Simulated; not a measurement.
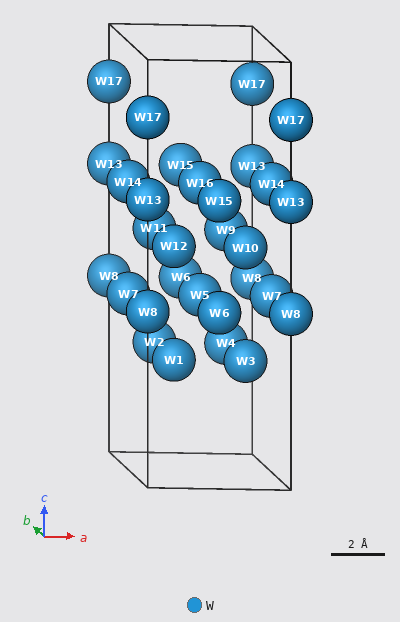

Figure 1. The input geometry (spheres-only view of the cell of the calculation, with the vacuum cut short, seen slightly off an axis; atoms are numbered from 1 in the order of the input). An atom can appear more than once, as a periodic image.

## Geometry relaxation, with input and output: W (part 1 of 4)

W (slab, 17 atoms in the cell), computed with DFT PBE+D3(BJ), scalar-relativistic, plane waves, PAW, spin-polarised.

The structure derives from an entry of the Crystallography Open Database. The input holds or restrains some coordinates. Figures and captions count atoms from 1; the log counts them from 0 in places.

**Input file**
```yaml
crystal:
  lattice:
    - [5.4723966476, 0.0, 0.0]
    - [-1.8241322159, 5.1594250385, 0.0]
    - [0.0, 0.0, 25.7022897284]
  atoms:
    - { symbol: W, position: [0.25, 0.25, 0.3307098351] }
    - { symbol: W, position: [0.25, 0.75, 0.3307098351] }
    - { symbol: W, position: [0.75, 0.25, 0.3307098351] }
    - { symbol: W, position: [0.75, 0.75, 0.3307098351] }
    - { symbol: W, position: [0.5, 0.5, 0.4176319187] }
    - { symbol: W, position: [0.5, 0.0, 0.4176319187] }
    - { symbol: W, position: [0.0, 0.5, 0.4176319187] }
    - { symbol: W, position: [0.0, 0.0, 0.4176319187] }
    - { symbol: W, position: [0.75, 0.75, 0.505017285] }
    - { symbol: W, position: [0.75, 0.25, 0.505017285] }
    - { symbol: W, position: [0.25, 0.75, 0.505017285] }
    - { symbol: W, position: [0.25, 0.25, 0.505017285] }
    - { symbol: W, position: [0.0, 0.0, 0.5896310433] }
    - { symbol: W, position: [0.0, 0.5, 0.5896310433] }
    - { symbol: W, position: [0.5, 0.0, 0.5896310433] }
    - { symbol: W, position: [0.5, 0.5, 0.5896310433] }
    - { symbol: W, position: [0.0, 0.0, 0.7156898511], spin: 4.0 }
basis:
  ecutwfc: 420
kpoints:
  mp_grid: { grid: [6, 6, 1] }
hamiltonian:
  xc: pbe
  dispersion: d3bj
scf:
  occupations: { method: gaussian, width: 0.1 }
output:
  forces: true
  eigenvalues: true
  populations: true
  write_density: true
  write_potential: true
  elf: true
  volumetric_format: npy
magnetization:
  spin_polarized: true
relax:
  adjacent_minimum: "off"
  f_tol: 0.03
  max_steps: 70
  constraints: [{ sites: [0, 1, 2, 3, 4, 5, 6, 7] }]
efield:
  axis: 3
  dipole_correction: true
```

Run as:
```bash
dft run input.yaml --threads 4 --pin off --max-ram 10240MiB --backend cpu --events-out ev --progress --plain --runs-dir out
```

**What the program printed**
```
Engine: dft, x86_64-unknown-linux-gnu
Pseudopotentials: kind: paw
Pseudopotential: W, paw, valence charge 14, recommended cutoff 420 eV (normal), W.paw
Functional definition: PBE
  parameter kappa = 0.804
  parameter beta = 0.06672455060314922
  exchange = pbe_x(kappa = kappa, mu = beta*pi^2/3)
  correlation = pbe_c(beta = beta)
Crystal: 17 atoms, lattice volume = 725.689 Å³
Basis set: ecut = 420 eV, 14177 PW (Γ), exchange–correlation on 80×80×360 points (8 copies of the dense FFT grid, shifted against one another)
Bands: 146, of which v1, the nominal top of the filled ones, is band 119 counted from 1 (118 counted from 0)
Symmetry: 4 space group operations
k-points: 13 of 36
Non-local potential: W, projectors of the file, l = 0: 3, l = 1: 2, l = 2: 2, l = 3: 1
PAW form: soft (Blöchl's): semilocal exchange-correlation on the pseudo side does not see the compensation charge
PAW one-centre angular grid: W, 590 points (default); XC on 64 Gauss nodes
Initial density: superposition of atomic densities (neutral atoms: chi_scale 0, normalization atom)
Starting moments: Σ|m| = 4 μB on 1 of 17 sites
Initial wavefunctions: pseudopotential atomic-orbital guess
Functional: x = pbe(κ = 0.804, μ = 0.2195149727645171), c = pbe(β = 0.06672455060314922)
SCF iter   1: F=—  HF=-176540.425453 eV  |F-HF|=—  |Δ(HF+E_count)|=         —  Δρ=2.28e-2 (↑2.28e-2 ↓1.98e-2)  dr2=1.11e2  dr2_m=1.62e-1  M=3.098 μB ∫|m|=3.686 μB  β_m=1.00  ethr=3.10e-3  p=-0.000 e·Å  D=-1.51e-6 V/Å  ΔV_dip=0.00 eV  dr2_dipole=1.33e1  V_vac-E_F(+/−)=6.84/6.84 eV  ⟨swp⟩=9.3  Hψ=18496  notcnv=0
Mixer restart at iter 1: flushing history
efield: sawtooth ramp at fractional position 0.9732 (placed from the atoms, in the widest stretch of the axis that holds none; the zero of the levels goes with the place), width 0.1000; the density the first Hamiltonian is built on has a dipole p = -0.000 e·Å; the dipole correction subtracts the counter field D = -1.51e-6 V/Å, which shifts the + side's vacuum level by +0.00 eV against the − side's; the planar-averaged density in the ramp window peaks in size at 4.1e-6 e/Å³
preconditioner: auto → LDOS  [metal: Δε(μ)=0.008 eV  Ē_g=4.998 eV  σ=0.100 eV  W_gap=0.04  n_scr=126 (ndim 8)  ℏωp=13.9 eV  f_vac=0.516  D(μ)=23.16/eV (n_scr^D=158)]
spin=Collinear: LDOS preconditioning applied to the charge; magnetization (m = ρ↑ − ρ↓) channel mixes plain (no charge-response kernel on spin).
SCF iter   2: F=—  HF=-176535.388004 eV  |F-HF|=—  |Δ(HF+E_count)|=    5.04e0  Δρ=1.45e-2 (↑1.37e-2 ↓1.45e-2)  dr2=5.98e1  dr2_m=1.06e-2  M=3.315 μB ∫|m|=4.048 μB  β_m=0.51  ethr=3.10e-3  p=0.019 e·Å  D=4.84e-3 V/Å  ΔV_dip=-0.12 eV  dr2_dipole=1.11e1  V_vac-E_F(+/−)=6.18/6.30 eV  ⟨swp⟩=2.2  Hψ=5890  notcnv=0  defer=389
density mixer auto → msr1: a metal under ldos (density of states about μ 1.72 of a free-electron gas's, 126 screened modes)
SCF iter   3: F=—  HF=-176531.881839 eV  |F-HF|=—  |Δ(HF+E_count)|=    3.51e0  Δρ=8.80e-3 (↑7.48e-3 ↓8.80e-3)  dr2=2.85e0  dr2_m=3.51e-1  M=3.803 μB ∫|m|=4.786 μB  β_m=0.59  ethr=3.10e-3  p=0.144 e·Å  D=3.58e-2 V/Å  ΔV_dip=-0.92 eV  dr2_dipole=1.42e0  V_vac-E_F(+/−)=4.36/5.28 eV  ⟨swp⟩=5.7  Hψ=9052  notcnv=0  defer=400
SCF iter   4: F=—  HF=-176532.252407 eV  |F-HF|=—  |Δ(HF+E_count)|=   3.71e-1  Δρ=4.73e-3 (↑4.73e-3 ↓3.05e-3)  dr2=2.43e-1  dr2_m=8.31e-2  M=4.135 μB ∫|m|=5.047 μB  β_m=0.63  ethr=1.20e-3  p=0.179 e·Å  D=4.46e-2 V/Å  ΔV_dip=-1.15 eV  dr2_dipole=4.10e-2  V_vac-E_F(+/−)=3.96/5.10 eV  ⟨swp⟩=3.0  Hψ=4947  notcnv=0  defer=449
SCF iter   5: F=—  HF=-176532.423770 eV  |F-HF|=—  |Δ(HF+E_count)|=         —  Δρ=2.96e-3 (↑2.96e-3 ↓8.73e-4)  dr2=2.13e-1  dr2_m=1.92e-2  M=4.425 μB ∫|m|=5.306 μB  β_m=0.63  ethr=1.02e-4  p=0.194 e·Å  D=4.83e-2 V/Å  ΔV_dip=-1.24 eV  dr2_dipole=8.95e-2  V_vac-E_F(+/−)=3.82/5.07 eV  ⟨swp⟩=3.0  Hψ=6578  notcnv=0  defer=445
SCF iter   6: F=—  HF=-176532.458250 eV  |F-HF|=—  |Δ(HF+E_count)|=   3.45e-2  Δρ=9.55e-4 (↑9.55e-4 ↓4.96e-4)  dr2=3.89e-2  dr2_m=2.01e-3  M=4.425 μB ∫|m|=5.327 μB  β_m=0.76  ethr=8.96e-5  p=0.187 e·Å  D=4.67e-2 V/Å  ΔV_dip=-1.20 eV  dr2_dipole=2.39e-2  V_vac-E_F(+/−)=3.84/5.04 eV  ⟨swp⟩=2.2  Hψ=5375  notcnv=0  defer=445
SCF iter   7: F=—  HF=-176532.471625 eV  |F-HF|=—  |Δ(HF+E_count)|=   1.34e-2  Δρ=3.03e-4 (↑3.03e-4 ↓1.79e-4)  dr2=3.44e-3  dr2_m=2.69e-4  M=4.445 μB ∫|m|=5.375 μB  β_m=0.80  ethr=1.63e-5  p=0.183 e·Å  D=4.56e-2 V/Å  ΔV_dip=-1.17 eV  dr2_dipole=2.11e-3  V_vac-E_F(+/−)=3.81/4.98 eV  ⟨swp⟩=2.8  Hψ=5286  notcnv=0  defer=446
SCF iter   8: F=—  HF=-176532.472824 eV  |F-HF|=—  |Δ(HF+E_count)|=   1.20e-3  Δρ=6.50e-5 (↑6.50e-5 ↓5.89e-5)  dr2=2.13e-4  dr2_m=1.01e-5  M=4.450 μB ∫|m|=5.399 μB  β_m=0.83  ethr=1.44e-6  p=0.180 e·Å  D=4.48e-2 V/Å  ΔV_dip=-1.15 eV  dr2_dipole=8.03e-5  V_vac-E_F(+/−)=3.79/4.95 eV  ⟨swp⟩=3.0  Hψ=6257  notcnv=0  defer=447
SCF iter   9: F=—  HF=-176532.472843 eV  |F-HF|=—  |Δ(HF+E_count)|=   1.96e-5  Δρ=4.52e-5 (↑4.52e-5 ↓4.13e-5)  dr2=1.29e-4  dr2_m=1.18e-6  M=4.447 μB ∫|m|=5.403 μB  β_m=0.70  ethr=8.93e-8  p=0.178 e·Å  D=4.43e-2 V/Å  ΔV_dip=-1.14 eV  dr2_dipole=3.74e-6  V_vac-E_F(+/−)=3.80/4.93 eV  ⟨swp⟩=3.0  Hψ=6998  notcnv=0  defer=447
SCF iter  10: F=-176532.472821 eV  HF=-176532.472827 eV  |F-HF|=5.71e-6  |Δ(HF+E_count)|=   1.64e-5  Δρ=1.74e-5 (↑1.74e-5 ↓1.04e-5)  dr2=9.92e-6  dr2_m=7.42e-7  M=4.446 μB ∫|m|=5.404 μB  ethr=9.45e-9  p=0.177 e·Å  D=4.41e-2 V/Å  ΔV_dip=-1.13 eV  dr2_dipole=9.78e-7  V_vac-E_F(+/−)=3.80/4.93 eV  ⟨swp⟩=26.5  Hψ=44874  notcnv=0
SCF 1 converged in 10 iterations: F = -176532.472821 eV  dr2 = 9.92e-6
  greatest PAW one-centre occupation: 1.000 electrons in one spin orbital (limit 2), on the W atom at site 16 (counted from 0), in its partial waves of l = 0
relax step   1: F+E_penalty+E_count = -176532.47282128 eV  Δ(F+E_penalty+E_count) = +0.000e0 eV  max|allowed force component| = 2.276e0 eV/Å  Δτ_max = 0.0000 Å  (10 SCF iters, dr2 threshold 2.25e-5 eV, accepted)
Initial density: handed on by an earlier stage of this run
Starting moments: Σ|m| = 4 μB on 1 of 17 sites; this step starts from the density that it was given
Initial wavefunctions: those handed on with the density
iter 1 solved again at ethr=1.98e-4 eV; its pass at ethr=3.10e-3 eV (dr2=4.72e-1 eV) is discarded
SCF iter   1: F=—  HF=-176532.701347 eV  |F-HF|=—  |Δ(HF+E_count)|=         —  Δρ=7.30e-3 (↑7.30e-3 ↓7.09e-3)  dr2=4.33e-1  dr2_m=3.09e-1  M=4.103 μB ∫|m|=5.147 μB  β_m=1.00  ethr=1.98e-4  p=0.177 e·Å  D=4.41e-2 V/Å  ΔV_dip=-1.13 eV  dr2_dipole=6.76e-2  V_vac-E_F(+/−)=3.79/4.92 eV  ⟨swp⟩=2.0  Hψ=11667  notcnv=0  defer=416
efield: sawtooth ramp at fractional position 0.9732 (handed on by an earlier solve), width 0.1000; the density the first Hamiltonian is built on has a dipole p = 0.177 e·Å; the dipole correction subtracts the counter field D = 4.41e-2 V/Å, which shifts the + side's vacuum level by -1.13 eV against the − side's; the planar-averaged density in the ramp window peaks in size at 4.3e-6 e/Å³
preconditioner: auto → LDOS  [metal: Δε(μ)=0.006 eV  Ē_g=4.576 eV  σ=0.100 eV  W_gap=0.03  n_scr=126 (ndim 8)  ℏωp=13.9 eV  f_vac=0.526  D(μ)=13.37/eV (n_scr^D=76)]
spin=Collinear: LDOS preconditioning applied to the charge; magnetization (m = ρ↑ − ρ↓) channel mixes plain (no charge-response kernel on spin).
SCF iter   2: F=—  HF=-176532.974165 eV  |F-HF|=—  |Δ(HF+E_count)|=   2.73e-1  Δρ=1.86e-3 (↑1.86e-3 ↓1.37e-3)  dr2=1.96e-1  dr2_m=2.70e-3  M=4.029 μB ∫|m|=5.078 μB  β_m=0.32  ethr=1.82e-4  p=0.185 e·Å  D=4.62e-2 V/Å  ΔV_dip=-1.19 eV  dr2_dipole=6.47e-2  V_vac-E_F(+/−)=3.73/4.92 eV  ⟨swp⟩=3.1  Hψ=7395  notcnv=0  defer=424
density mixer auto → msr1: a metal under ldos (density of states about μ 1.50 of a free-electron gas's, 126 screened modes)
SCF iter   3: F=—  HF=-176532.958516 eV  |F-HF|=—  |Δ(HF+E_count)|=   1.56e-2  Δρ=1.30e-3 (↑9.95e-4 ↓1.30e-3)  dr2=6.69e-2  dr2_m=4.10e-3  M=4.062 μB ∫|m|=5.107 μB  β_m=0.55  ethr=8.24e-5  p=0.193 e·Å  D=4.81e-2 V/Å  ΔV_dip=-1.24 eV  dr2_dipole=2.96e-2  V_vac-E_F(+/−)=3.68/4.92 eV  ⟨swp⟩=2.2  Hψ=5237  notcnv=0  defer=425
SCF iter   4: F=—  HF=-176532.960770 eV  |F-HF|=—  |Δ(HF+E_count)|=   2.25e-3  Δρ=3.20e-4 (↑3.20e-4 ↓2.85e-4)  dr2=1.28e-3  dr2_m=4.87e-4  M=4.140 μB ∫|m|=5.163 μB  β_m=0.63  ethr=2.81e-5  p=0.200 e·Å  D=5.00e-2 V/Å  ΔV_dip=-1.28 eV  dr2_dipole=3.66e-4  V_vac-E_F(+/−)=3.64/4.93 eV  ⟨swp⟩=2.2  Hψ=5428  notcnv=0  defer=423
SCF iter   5: F=—  HF=-176532.961016 eV  |F-HF|=—  |Δ(HF+E_count)|=   2.46e-4  Δρ=1.22e-4 (↑1.22e-4 ↓1.12e-4)  dr2=1.32e-4  dr2_m=6.89e-5  M=4.138 μB ∫|m|=5.161 μB  β_m=0.80  ethr=5.38e-7  p=0.199 e·Å  D=4.96e-2 V/Å  ΔV_dip=-1.28 eV  dr2_dipole=1.85e-5  V_vac-E_F(+/−)=3.65/4.93 eV  ⟨swp⟩=3.1  Hψ=6407  notcnv=0  defer=422
SCF iter   6: F=—  HF=-176532.961146 eV  |F-HF|=—  |Δ(HF+E_count)|=   1.29e-4  Δρ=2.35e-5 (↑2.30e-5 ↓2.35e-5)  dr2=2.19e-5  dr2_m=1.27e-6  M=4.141 μB ∫|m|=5.162 μB  β_m=0.75  ethr=5.55e-8  p=0.198 e·Å  D=4.94e-2 V/Å  ΔV_dip=-1.27 eV  dr2_dipole=8.53e-8  V_vac-E_F(+/−)=3.66/4.93 eV  ⟨swp⟩=2.9  Hψ=7086  notcnv=0  defer=422
SCF iter   7: F=-176532.961146 eV  HF=-176532.961149 eV  |F-HF|=2.81e-6  |Δ(HF+E_count)|=   3.62e-6  Δρ=8.87e-6 (↑8.87e-6 ↓6.97e-6)  dr2=4.58e-6  dr2_m=9.78e-8  M=4.141 μB ∫|m|=5.162 μB  ethr=9.20e-9  p=0.198 e·Å  D=4.93e-2 V/Å  ΔV_dip=-1.27 eV  dr2_dipole=3.23e-7  V_vac-E_F(+/−)=3.66/4.93 eV  ⟨swp⟩=26.1  Hψ=41251  notcnv=0
WARN: dispersion: an atom stands within reach of a switch of its C6 between two reference coordination numbers of its element: through that C6 alone, e_disp changes by 0.025 eV or more while the distances to its neighbours run over a stretch of 0.05 Å that contains this geometry (sites counted from 0 in the run's list of atoms or, in a supercell that it derives, in that cell's: here a list of 17) — site 16 (W): coordination number 1.056 (about 0.98 to 1.14 with every neighbour 0.05 Å farther or nearer), switch near 0.965 between the references 1.929 (weight 0.80) and 0.000 (weight 0.20), e_disp changing by some 0.03 eV. This is how the published method behaves, and the energy and the forces stay consistent. Where you compare this geometry's total energy with another's, compare their components.e_disp too, and, where the geometries are yours to choose, keep both on one side of the switch, which a site's coordination number tells: a relaxation that ends in reach of it can search the other side under relax.adjacent_minimum: search, except where no move that the cell, the constraints and the symmetry allow carries the atom there
SCF 2 converged in 7 iterations: F = -176532.961146 eV  dr2 = 4.58e-6
[... from here on the iterations of each SCF are left out, up to the last one ...]
  Residual-converged pass: ⟨swp⟩=1.0  Hψ=3901  notcnv=0  max |occ|·‖R‖ = 7.1e-9 eV (tolerance 1.0e-8 eV)  dr2=4.58e-6  dr2_m=9.78e-8  dr2_onsite=5.89e-8  max |Δocc| = 9.4e-11
relax step   2: F+E_penalty+E_count = -176532.96114644 eV  Δ(F+E_penalty+E_count) = -4.883e-1 eV  max|allowed force component| = 2.297e0 eV/Å  Δτ_max = 0.1946 Å  (7 SCF iters, dr2 threshold 1.00e-4 eV, accepted)
[... from here on the SCF iterations and repeated set-up lines of each step are left out, up to the last step ...]
SCF 3 converged in 7 iterations: F = -176533.589315 eV  dr2 = 1.28e-5
relax step   3: F+E_penalty+E_count = -176533.58931462 eV  Δ(F+E_penalty+E_count) = -6.282e-1 eV  max|allowed force component| = 2.865e0 eV/Å  Δτ_max = 0.1950 Å  (7 SCF iters, dr2 threshold 1.00e-4 eV, accepted)
SCF 4 converged in 9 iterations: F = -176534.223782 eV  dr2 = 4.58e-6
relax step   4: F+E_penalty+E_count = -176534.22378239 eV  Δ(F+E_penalty+E_count) = -6.345e-1 eV  max|allowed force component| = 2.559e0 eV/Å  Δτ_max = 0.1950 Å  (9 SCF iters, dr2 threshold 1.00e-4 eV, accepted)
SCF 5 converged in 8 iterations: F = -176534.551469 eV  dr2 = 1.49e-5
relax step   5: F+E_penalty+E_count = -176534.55146890 eV  Δ(F+E_penalty+E_count) = -3.277e-1 eV  max|allowed force component| = 2.477e0 eV/Å  Δτ_max = 0.2000 Å  (8 SCF iters, dr2 threshold 1.00e-4 eV, accepted)
SCF 6 converged in 12 iterations: F = -176534.796488 eV  dr2 = 1.77e-5
relax step   6: F+E_penalty+E_count = -176534.79648814 eV  Δ(F+E_penalty+E_count) = -2.450e-1 eV  max|allowed force component| = 2.894e0 eV/Å  Δτ_max = 0.1949 Å  (12 SCF iters, dr2 threshold 1.00e-4 eV, accepted)
SCF 7 converged in 13 iterations: F = -176535.087767 eV  dr2 = 3.17e-5
relax step   7: F+E_penalty+E_count = -176535.08776655 eV  Δ(F+E_penalty+E_count) = -2.913e-1 eV  max|allowed force component| = 9.359e-1 eV/Å  Δτ_max = 0.2000 Å  (13 SCF iters, dr2 threshold 1.00e-4 eV, accepted)
SCF 8 converged in 6 iterations: F = -176535.093716 eV  dr2 = 1.19e-5
relax step   8: F+E_penalty+E_count = -176535.09371591 eV  Δ(F+E_penalty+E_count) = -5.949e-3 eV  max|allowed force component| = 6.809e-1 eV/Å  Δτ_max = 0.0349 Å  (6 SCF iters, dr2 threshold 9.16e-5 eV, accepted)
SCF 9 converged in 7 iterations: F = -176535.101436 eV  dr2 = 2.46e-7
relax step   9: F+E_penalty+E_count = -176535.10143551 eV  Δ(F+E_penalty+E_count) = -7.720e-3 eV  max|allowed force component| = 1.197e-1 eV/Å  Δτ_max = 0.0202 Å  (7 SCF iters, dr2 threshold 4.85e-5 eV, accepted)
```

Time and hardware: a run of the PBE+D3(BJ) relaxation behind this (17 atoms in its input) took 21 min of wall time on 4 threads of Intel Xeon Platinum 8375C (Ice Lake), with a peak memory of 3.5 GiB. The host was shared with other jobs. The program was a development build.
